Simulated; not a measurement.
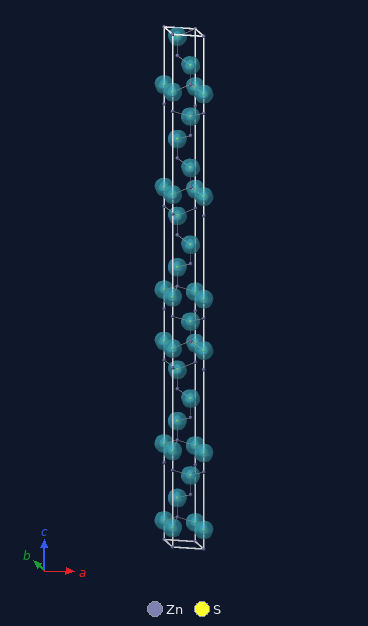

Figure 1: ZnS. Isosurface of the ELF at 0.75 (cyan), seen slightly off an axis. Core shells and regions of very low density are left out. Sticks mark near contacts.

Space group P3m1; a cell that goes back to a database of computed crystals (as listed there, or changed since), not necessarily the ambient phase.

The calculation used an electronic-structure code, DFT, r2SCAN, plane-wave PAW, default files, scalar-relativistic.

Core electrons are frozen (PAW), and the valence fields are smoothed inside the atomic spheres.

Question: What do the ELF domains correspond to?

Answer: The ELF exceeds this value in 20 regions wrapped around S (the valence shell of each), counted in one cell of 40 atoms. Regions shared between cells count once. Along the contacts the grid gives the following. Zn–S (2.33 Å): the ELF peaks at about 0.90 in the valence shell of S, 0.8 Å from its nucleus, and is about 0.60 at the midpoint.

Question: Does the calculation give a band gap?

Answer: It is gapped, with a Kohn–Sham gap of 2.7 eV on the k-point mesh, an upper bound to the gap of this method.

Time and hardware: the run behind this (40 atoms in its input) took 16 min on one thread of Arm Neoverse V1. Command: `dft run input.yaml --threads 1 --pin off --max-ram 3072MiB --backend cpu --events-out ev --progress --plain --runs-dir out`. The host was shared with other jobs. The program was a development build.
